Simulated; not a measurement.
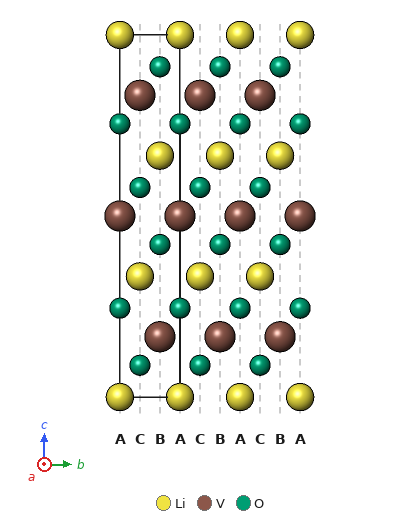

The picture looks along a close-packed row of the hexagonal mesh; c points upwards. The dashed lines mark the three columns A (0, 0), B (1/3, 2/3) and C (2/3, 1/3). The sequence starts with the first layer at or above the cell's origin.

System LiVO2; source of the atomic positions: the geometry relaxed with DFT, PBE, PAW with the program's default frozen-core files, scalar-relativistic.

**List the layers of one repeat.**

Li(A) – O(C) – V(B) – O(A) – Li(C) – O(B) – V(A) – O(C) – Li(B) – O(A) – V(C) – O(B) (twelve layers in 14.91 Å).

**How are the O layers alone stacked?**

O layers alone: CABCAB, the cubic close-packed type.

**Which positions between or in the O layers do the other atoms fill?**

V: three octahedral sites; Li: three octahedral sites in each hexagonal cell.

**What short polytype symbol fits?**

Polytype symbol O3, Delmas's symbol (site of Li and number of slabs in the repeat).

Heights of the layers:

| layer | atoms (column) | height (Å) | to next (Å) |
| --- | --- | --- | --- |
| 1 | Li(A) | 0.00 | 1.31 |
| 2 | O(C) | 1.31 | 1.17 |
| 3 | V(B) | 2.49 | 1.17 |
| 4 | O(A) | 3.66 | 1.31 |
| 5 | Li(C) | 4.97 | 1.31 |
| 6 | O(B) | 6.28 | 1.17 |
| 7 | V(A) | 7.46 | 1.17 |
| 8 | O(C) | 8.63 | 1.31 |
| 9 | Li(B) | 9.94 | 1.31 |
| 10 | O(A) | 11.25 | 1.17 |
| 11 | V(C) | 12.43 | 1.17 |
| 12 | O(B) | 13.60 | 1.31 |

The run behind this (4 atoms in its input) took 66 s of wall time on one thread (processor not recorded). Command: `dft run input.yaml --threads 1 --pin off --max-ram 6144MiB --backend cpu --events-out ev --progress --plain --runs-dir out`. The program was a development build.
